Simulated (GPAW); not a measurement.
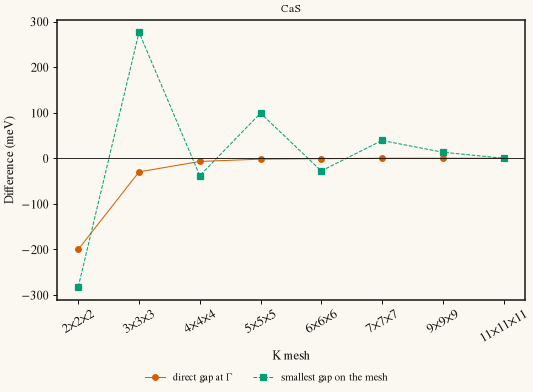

Gaps of rocksalt CaS, space group Fm-3m (No. 225), 2 atoms in the primitive cell (cubic a = 5.686 Å) as the k mesh is raised, all else fixed. The plot shows differences from the last run. The cell is at −4 GPa in LDA. Method: LDA, the program's PAW data sets (release 1.2.1) made for this functional, no spin polarisation, no spin-orbit coupling, 600 eV cutoff, Fermi-Dirac smearing of 0.05 eV (GPAW 26.7.0).

> How well are these gaps converged with the k mesh?

The direct gap at Γ starts −200 meV from the last run and stays within 10 meV of it from 4×4×4 on. The smallest gap on the mesh also hangs on how near the points fall to the band edges: over the last three meshes it lies between 2.191 and 2.230 eV, so it isn't settled to 10 meV.

```csv
k mesh,direct gap at Γ (eV),smallest gap on the mesh (eV)
2×2×2,3.700,1.909
3×3×3,3.870,2.467
4×4×4,3.893,2.152
5×5×5,3.898,2.290
6×6×6,3.899,2.163
7×7×7,3.900,2.230
9×9×9,3.900,2.204
11×11×11,3.900,2.191
```

LDA, GGA and most meta-GGA functionals understate gaps.

Run times: 8 timed runs behind this took 3.1 to 27 s of wall time each (median 7.7 s), on one thread of Arm Neoverse V1. The hosts were shared with other jobs, which can slow a run.
